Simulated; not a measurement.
## Cd15Te16 (charge −2): geometry relaxation (part 1 of 4)

System: Cd15Te16 (defect cell, 31 atoms in the cell, total charge −2).
Method: DFT PBEsol, scalar-relativistic, plane waves, PAW, spin-polarised.

The structure derives from a Materials Project entry. It belongs to a series of runs on one base structure; here: V_Cd, charge -2, atoms relaxed at the host's cell.

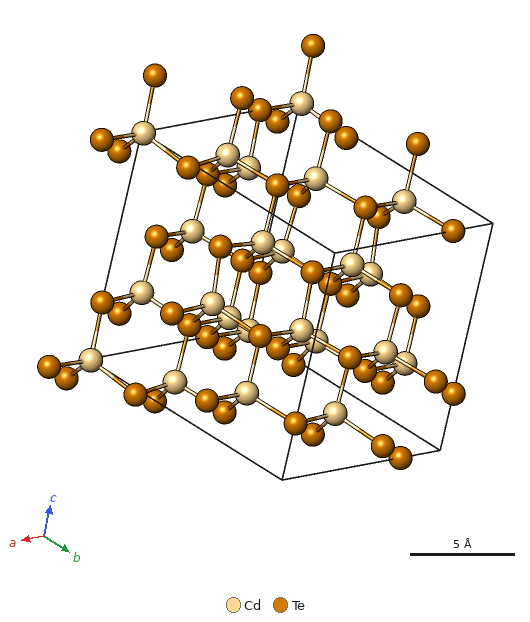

The input geometry (ball-and-stick view of the cell of the calculation, seen at an oblique angle; bonded neighbours outside the cell are drawn too). An atom can appear more than once, as a periodic image. Near neighbours in the periodic cell (some may lie outside the picture): Cd has 4 Te at 2.78 to 2.85 Å; Te has 3 Cd at 2.78 to 2.81 Å; Te has 4 Cd at 2.83 to 2.85 Å.

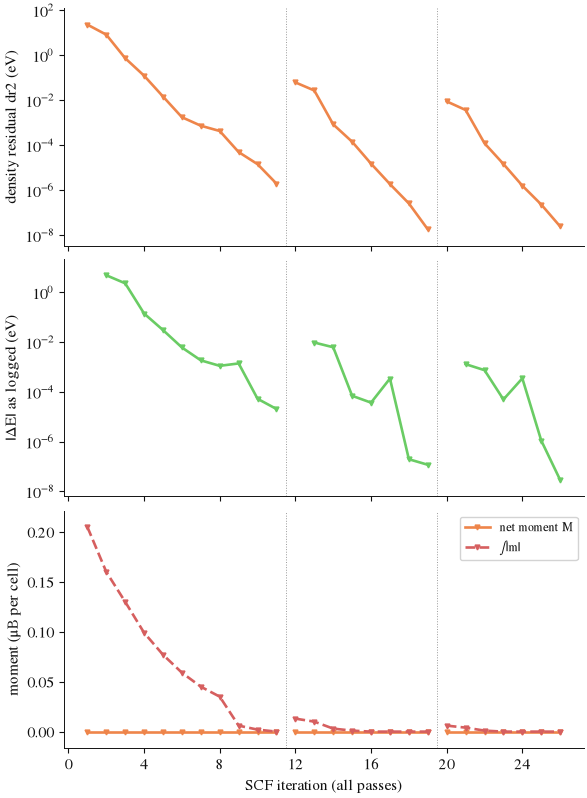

Convergence of the self-consistent field: density residual dr2, size of the energy change and magnetic moment against the SCF iteration. The dotted lines part the SCF passes of the relaxation: geometry steps, rejected trials and re-solves on a re-selected basis. The passes take 11, 8 and 7 iterations. The net moment stays at 0.0 μB per cell, and ∫|m| falls to zero.

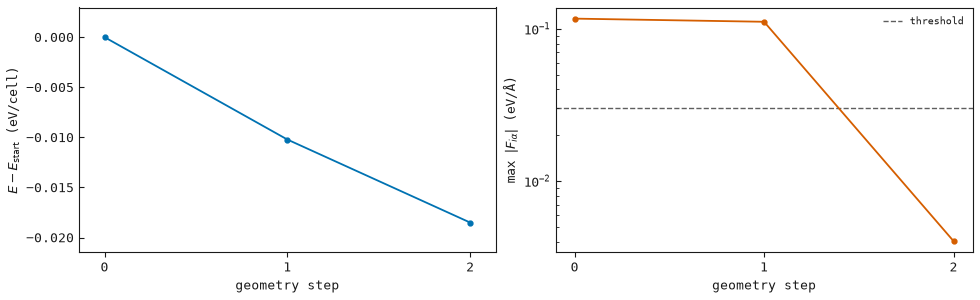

Progress of the relaxation, step by step (the first geometry is step 0 here and step 1 in the log).

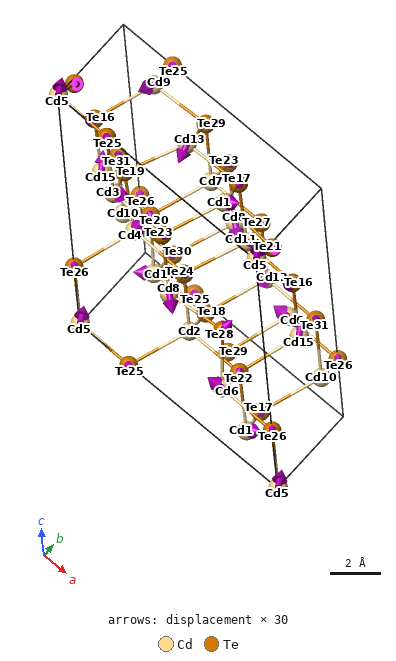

The starting structure with the displacements as pink arrows, magnified 30 times (ball-and-stick view of the cell of the calculation, seen slightly off an axis). The largest moves, 0.031 Å, are those of Cd11, Cd12 and Cd14. By element the largest moves are Cd 0.031 Å, Te 0.025 Å. The lattice vectors keep their values. Among the contacts that change: Cd14–Te21 2.806 → 2.779 Å, Cd11–Te16 2.797 → 2.779 Å, Cd11–Te17 2.848 → 2.862 Å, Cd15–Te16 2.788 → 2.779 Å. After 2 geometry steps the energy has fallen by 18.5 meV per cell of the calculation. Largest force component: 0.12 eV/Å at the start, 0.004 eV/Å at the end. (Atoms are counted from 1 in the order of the input.)

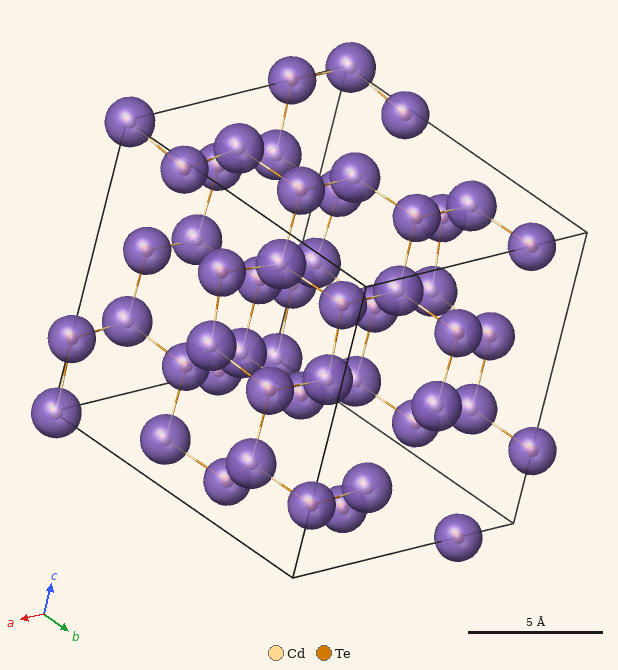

Isosurface of the valence pseudo-density at 0.8 e/Å³ (purple), seen at an oblique angle. Sticks mark near contacts. The outline is the calculation cell. At this value the density breaks into separate islands; it holds about 75 % of the electrons treated as valence (semicore included). It is pinched off along the Cd–Te (2.78 Å) and Cd–Te (2.83 Å) contacts. On the grid the lowest density along these lines, outside the cores, is 0.36 e/Å³ (Cd–Te, 2.78 Å) and 0.33 e/Å³ (Cd–Te, 2.83 Å). The plotted fields are those of the smooth pseudo-waves, so they aren't physical inside the PAW spheres.

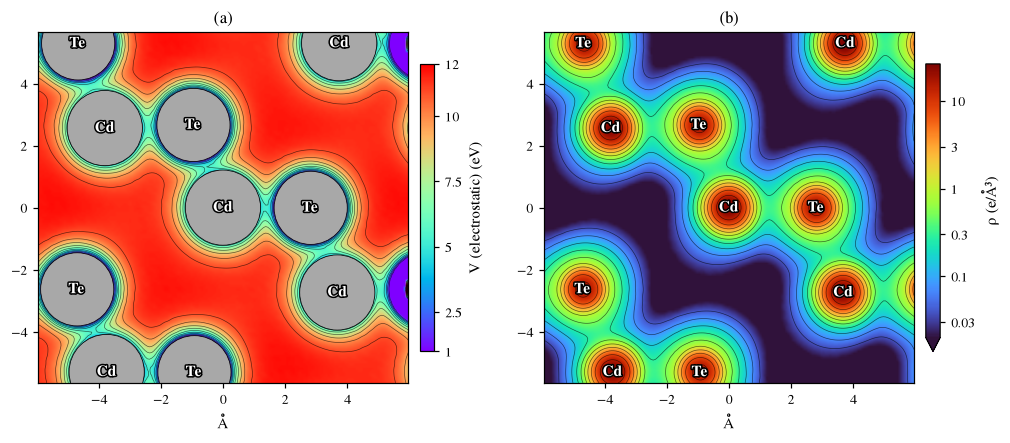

(a) electrostatic potential (local pseudopotential plus Hartree) felt by an electron; (b) valence charge density (pseudo) on the (010) plane of the calculation cell. Grey discs, where drawn, cover atomic cores. Atoms in the plane: Cd and Te. Cd–Te (2.83 Å): ρ is about 0.34 e/Å³ halfway. Away from the nuclei the density in this plane falls to 0.006 e/Å³ at its lowest. Outside the cores the potential energy rises away from the atoms and is highest about 2.7 Å from the nearest atoms; outside the discs it spans about 11 eV, and its zero is arbitrary.

The input that produced these results follows, with the program's output.

**The input**
```yaml
crystal:
  lattice:
    - [-6.4910890995, 6.4910890995, -6.4910890995]
    - [6.4910890995, -6.4910890995, -6.4910890995]
    - [-6.4910890995, -6.4910890995, 6.4910890995]
  atoms:
    - { symbol: Cd, position: [0.7606107593, 0.2499126461, 1.0009279827] }
    - { symbol: Cd, position: [0.4999344461, 0.2498668993, 0.2498178297] }
    - { symbol: Cd, position: [0.2510248654, 0.0105832089, 0.7498633908] }
    - { symbol: Cd, position: [0.2509836886, 0.249903229, 0.5104521664] }
    - { symbol: Cd, position: [0.999985543, 1.0107054163, 1.0009744393] }
    - { symbol: Cd, position: [0.748840238, -0.0012186991, 0.259492119] }
    - { symbol: Cd, position: [0.4999369456, 0.7498893022, 0.7498356446] }
    - { symbol: Cd, position: [0.5094796767, -0.0012290536, 0.4987568143] }
    - { symbol: Cd, position: [0.2392266444, 0.7402327279, 0.9891002481] }
    - { symbol: Cd, position: [-7.0325e-05, 0.7499053923, 0.2498338129] }
    - { symbol: Cd, position: [0.7605392263, 0.5009090173, 0.74978201] }
    - { symbol: Cd, position: [0.7489345869, 0.7594700785, 0.4988801095] }
    - { symbol: Cd, position: [0.490381676, 0.4892311207, 0.9891738453] }
    - { symbol: Cd, position: [0.2393989632, 0.4893184194, 0.2402991778] }
    - { symbol: Cd, position: [-9.3063e-05, 0.5009365796, 0.5104818641] }
    - { symbol: Te, position: [0.0006125023, 0.4775783352, 0.7498760144], spin: 0.5 }
    - { symbol: Te, position: [0.7486315617, 0.4980873755, -0.0019777371] }
    - { symbol: Te, position: [0.4995423208, 0.5012441126, 0.2493931191] }
    - { symbol: Te, position: [0.225991378, 0.2497384462, 0.7503782072], spin: 0.5 }
    - { symbol: Te, position: [0.2481314937, 0.4981085156, 0.49849778] }
    - { symbol: Te, position: [-0.0003684176, 0.248173285, -0.0242807458], spin: 0.5 }
    - { symbol: Te, position: [0.7517371758, 0.2498483268, 0.2503053623] }
    - { symbol: Te, position: [0.5004208072, 0.001707346, 0.7498574414] }
    - { symbol: Te, position: [0.5003739219, 0.2498467357, 0.501610368] }
    - { symbol: Te, position: [0.2481110962, -0.0014543435, -0.0019690165] }
    - { symbol: Te, position: [-9.44912e-05, 0.001700085, 0.2503089257] }
    - { symbol: Te, position: [0.7517850928, 0.7504057165, 0.7499330996] }
    - { symbol: Te, position: [0.7730986612, 0.0233579556, 0.5223050932], spin: 0.5 }
    - { symbol: Te, position: [0.499454913, 0.7494057761, 0.0011660431] }
    - { symbol: Te, position: [0.2512344746, 0.7494075399, 0.2493133329] }
    - { symbol: Te, position: [-2.85499e-05, 0.750378591, 0.5016521657] }
  host:
    lattice:
      - [0.0, 3.2455445498, 3.2455445498]
      - [3.2455445498, 0.0, 3.2455445498]
      - [3.2455445498, 3.2455445498, 0.0]
    atoms:
      - { symbol: Cd, position: [0.0, 0.0, 0.0] }
      - { symbol: Te, position: [0.25, 0.25, 0.25] }
total_charge: -2
basis:
  ecutwfc: 420
  xc_grid: 2
kpoints:
  mp_grid: { grid: [2, 2, 2], shift: [0.5, 0.5, 0.5] }
hamiltonian:
  xc: pbesol
scf:
  occupations: { method: gaussian, width: 0.02 }
  lower_state_search: "off"
output:
  forces: true
  stress: false
  eigenvalues: true
  populations: true
  charged_corrections:
    defect_position: [0.0, 0.25, 0.75]
    epsilon: [[11.9721, 0.0, 0.0], [0.0, 11.9721, 0.0], [0.0, 0.0, 11.9721]]
  write_density: true
  write_potential: true
  elf: true
  volumetric_format: npy
magnetization:
  spin_polarized: true
relax:
  adjacent_minimum: "off"
  f_tol: 0.03
  max_steps: 40
```

Run as:
```bash
dft run input.yaml --threads 8 --pin off --max-ram 16384MiB --backend cpu --events-out ev --progress --plain --runs-dir out
```

**What the program printed**
```
Engine: dft, aarch64-unknown-linux-gnu
Pseudopotentials: kind: paw
Pseudopotential: Cd, paw, valence charge 20, recommended cutoff 420 eV (normal), Cd.paw
Pseudopotential: Te, paw, valence charge 16, recommended cutoff 420 eV (normal), Te.paw
Functional definition: PBEsol
  exchange = pbesol_x
  correlation = pbesol_c
Crystal: 31 atoms, lattice volume = 1093.988 Å³
Basis set: ecut = 420 eV, 21457 PW (Γ), exchange–correlation on 160×160×160 points (8 copies of the dense FFT grid, shifted against one another)
Bands: 336, of which v1, the nominal top of the filled ones, is band 279 counted from 1 (278 counted from 0)
Symmetry: 1 space group operations
Space group: P1 (ITA 1), of the structure as read, at distance tolerance 1.0e-4 Å
Magnetic group: BNS 1.1 (UNI 1), of the structure as read, at distance tolerance 1.0e-4 Å
k-points: 4 of 8 (time reversal used)
Non-local potential: Cd, projectors of the file, l = 0: 3, l = 1: 2, l = 2: 2, l = 3: 1
Non-local potential: Te, projectors of the file, l = 0: 2, l = 1: 2, l = 2: 2, l = 3: 2
PAW form: soft (Blöchl's): semilocal exchange-correlation on the pseudo side does not see the compensation charge
PAW frozen core: Cd, regenerated for the run's functional, and the local potential with it (the file was generated under x = pbe(κ = 0.804, μ = 0.2195149727645171), c = pbe(β = 0.06672455060314922))
PAW frozen core: Te, regenerated for the run's functional, and the local potential with it (the file was generated under x = pbe(κ = 0.804, μ = 0.2195149727645171), c = pbe(β = 0.06672455060314922))
PAW one-centre angular grid: Cd, 590 points (default); XC on 64 Gauss nodes
PAW one-centre angular grid: Te, 590 points (default); XC on 64 Gauss nodes
Initial density: superposition of atomic densities (chi_scale 0.1, normalization cell)
Starting moments: Σ|m| = 2 μB on 4 of 31 sites
Initial wavefunctions: pseudopotential atomic-orbital guess
Functional: x = pbesol(κ = 0.804, μ = 0.12345679012345678), c = pbesol(β = 0.046)
SCF iter   1: F=—  HF=-233188.750523 eV  |F-HF|=—  |Δ(HF+E_count)|=         —  Δρ=1.98e-2 (↑1.98e-2 ↓1.94e-2)  dr2=2.31e1  dr2_m=6.56e-1  M=0.000 μB ∫|m|=0.205 μB  β_m=0.30  ethr=3.10e-3  ⟨swp⟩=6.0  Hψ=9482  notcnv=0  defer=98
preconditioner: auto → Resta (q_TF=auto, 2.439 Å⁻¹)  ε∞=4.4  [insulator: Δε(μ)=2.403 eV  Ē_g=10.153 eV  σ=0.020 eV  W_gap=1.00  n_scr=248 (ndim 8)  ℏωp=18.7 eV  f_vac=0.157  D(μ)=0.00/eV (n_scr^D=0)  ε∞_Penn≈4.4]
spin=Collinear: Resta preconditioning applied to the charge; magnetization (m = ρ↑ − ρ↓) channel mixes plain (no charge-response kernel on spin).
SCF iter   2: F=—  HF=-233183.835740 eV  |F-HF|=—  |Δ(HF+E_count)|=    4.91e0  Δρ=1.18e-2 (↑1.18e-2 ↓1.14e-2)  dr2=8.26e0  dr2_m=3.25e-1  M=0.000 μB ∫|m|=0.160 μB  β_m=0.30  ethr=3.10e-3  ⟨swp⟩=2.0  Hψ=3140  notcnv=0  defer=412
SCF iter   3: F=—  HF=-233181.509565 eV  |F-HF|=—  |Δ(HF+E_count)|=    2.33e0  Δρ=6.86e-3 (↑6.86e-3 ↓6.37e-3)  dr2=7.43e-1  dr2_m=1.61e-1  M=0.000 μB ∫|m|=0.130 μB  β_m=0.30  ethr=1.48e-3  ⟨swp⟩=2.9  Hψ=4155  notcnv=0  defer=412
SCF iter   4: F=—  HF=-233181.368031 eV  |F-HF|=—  |Δ(HF+E_count)|=   1.42e-1  Δρ=3.43e-3 (↑3.29e-3 ↓3.43e-3)  dr2=1.24e-1  dr2_m=8.01e-2  M=0.000 μB ∫|m|=0.099 μB  β_m=0.30  ethr=1.33e-4  ⟨swp⟩=3.0  Hψ=5370  notcnv=0  defer=412
SCF iter   5: F=—  HF=-233181.337316 eV  |F-HF|=—  |Δ(HF+E_count)|=   3.07e-2  Δρ=2.12e-3 (↑2.07e-3 ↓2.12e-3)  dr2=1.47e-2  dr2_m=3.99e-2  M=0.000 μB ∫|m|=0.077 μB  β_m=0.30  ethr=2.23e-5  ⟨swp⟩=2.0  Hψ=3316  notcnv=0  defer=412
SCF iter   6: F=—  HF=-233181.343439 eV  |F-HF|=—  |Δ(HF+E_count)|=   6.12e-3  Δρ=1.43e-3 (↑1.43e-3 ↓1.40e-3)  dr2=1.77e-3  dr2_m=1.99e-2  M=0.000 μB ∫|m|=0.059 μB  β_m=0.30  ethr=2.64e-6  ⟨swp⟩=2.0  Hψ=3376  notcnv=0  defer=412
SCF iter   7: F=—  HF=-233181.345301 eV  |F-HF|=—  |Δ(HF+E_count)|=   1.86e-3  Δρ=1.00e-3 (↑1.00e-3 ↓9.93e-4)  dr2=7.42e-4  dr2_m=9.90e-3  M=0.000 μB ∫|m|=0.045 μB  β_m=0.30  ethr=3.18e-7  ⟨swp⟩=2.0  Hψ=3111  notcnv=0  defer=412
Mixer restart at iter 7: flushing history
spin-set hold released at iteration 7 (site moments contracting): the magnetisation degrees of freedom join the quasi-Newton model from the next iteration; the mixer history was flushed
SCF iter   8: F=—  HF=-233181.346419 eV  |F-HF|=—  |Δ(HF+E_count)|=   1.12e-3  Δρ=7.10e-4 (↑7.10e-4 ↓7.01e-4)  dr2=4.32e-4  dr2_m=4.94e-3  M=0.000 μB ∫|m|=0.035 μB  β_m=0.65  ethr=1.33e-7  ⟨swp⟩=1.6  Hψ=2416  notcnv=0  defer=412
SCF iter   9: F=—  HF=-233181.347818 eV  |F-HF|=—  |Δ(HF+E_count)|=   1.40e-3  Δρ=3.00e-5 (↑3.00e-5 ↓2.61e-5)  dr2=5.00e-5  dr2_m=2.98e-6  M=0.000 μB ∫|m|=0.006 μB  β_m=0.82  ethr=7.75e-8  ⟨swp⟩=2.0  Hψ=3382  notcnv=0  defer=412
iter 10 did not close the SCF: its close was put off for a magnetic moment that had not settled (scf_convergence_deferred on its scf_iter line)
SCF iter  10: F=-233181.347888 eV  HF=-233181.347871 eV  |F-HF|=1.74e-5  |Δ(HF+E_count)|=   5.30e-5  Δρ=1.32e-5 (↑1.32e-5 ↓1.24e-5)  dr2=1.45e-5  dr2_m=2.59e-7  M=0.000 μB ∫|m|=0.002 μB  β_m=0.91  ethr=4.03e-9  ⟨swp⟩=19.6  Hψ=24832  notcnv=0
SCF iter  11: F=-233181.347891 eV  HF=-233181.347891 eV  |F-HF|=5.33e-7  |Δ(HF+E_count)|=   2.06e-5  Δρ=7.13e-6 (↑7.13e-6 ↓6.95e-6)  dr2=1.98e-6  dr2_m=1.83e-8  M=0.000 μB ∫|m|=0.000 μB  ethr=2.60e-9  ⟨swp⟩=9.0  Hψ=19040  notcnv=0
WARN: the starting moments were not kept: the SCF closed with an absolute magnetisation of 4.4e-4 μB, where they sum to 2 μB in size (4 sites). That is at most 0.1 of that sum. Measured as dr2_m measures the in/out step, that magnetisation stands 2.0e-9 eV from none, at or under the dr2_threshold of 2.3e-5 eV: it is no larger than a step whose dr2_m would equal this threshold. The system may hold no moment; this SCF shows only that its start led to no more than that. To try another start: raise the starting moments (crystal.atoms[].spin, magnetization.per_species, magnetization.initial_magnetization, or on a non-collinear deck that types none of these the spinor_matrix: blocks that start its atoms; where the total moment is fixed, keep their sum and leave initial_magnetization as it is; typed ones take the place of any that the run laid by itself, positive ones on a crystal's lanthanoids without a Hubbard term where scf.initial_density.shell_occupations: [] is typed) or, if the notice of its spin-set hold's release reads "site moments contracting" or "site moments show no strong build", lengthen the hold (scf.mixing.spin_hold: { on: { confirm: 4 } }). Each may lead to a state that holds a moment. A second SCF, from the converged charge density, with the starting moments and any scf.initial_density.shell_occupations laid on it anew, would have followed, and was not run: the deck does not ask for one (magnetization.retry_lost_moments is false, the default). To let it run, set magnetization.retry_lost_moments: true and run the deck again, where that key's refused combinations let it; where memory then withholds it, that run's warning says so.
SCF 1 converged in 11 iterations: F = -233181.347891 eV  dr2 = 1.98e-6
  greatest PAW one-centre occupation: 1.000 electrons in one spin orbital (limit 2), on the Cd atom at site 4 (counted from 0), in its partial waves of l = 0
relax step   1: F+E_penalty+E_count = -233181.34789088 eV  Δ(F+E_penalty+E_count) = +0.000e0 eV  max|allowed force component| = 1.168e-1 eV/Å  Δτ_max = 0.0000 Å  (11 SCF iters, dr2 threshold 2.25e-5 eV, accepted)
Initial density: handed on by an earlier stage of this run
Starting moments: Σ|m| = 2 μB on 4 of 31 sites; this step starts from the density that it was given
Initial wavefunctions: those handed on with the density
iter 1 solved again at ethr=1.12e-5 eV; its pass at ethr=3.10e-3 eV (dr2=6.23e-2 eV) is discarded
```

Cost: the PBEsol relaxation behind this (31 atoms in its input) took 6 min on 8 threads of Arm Neoverse V1, with a peak memory of 11 GiB. The machine was shared with other jobs. The program was a development build.
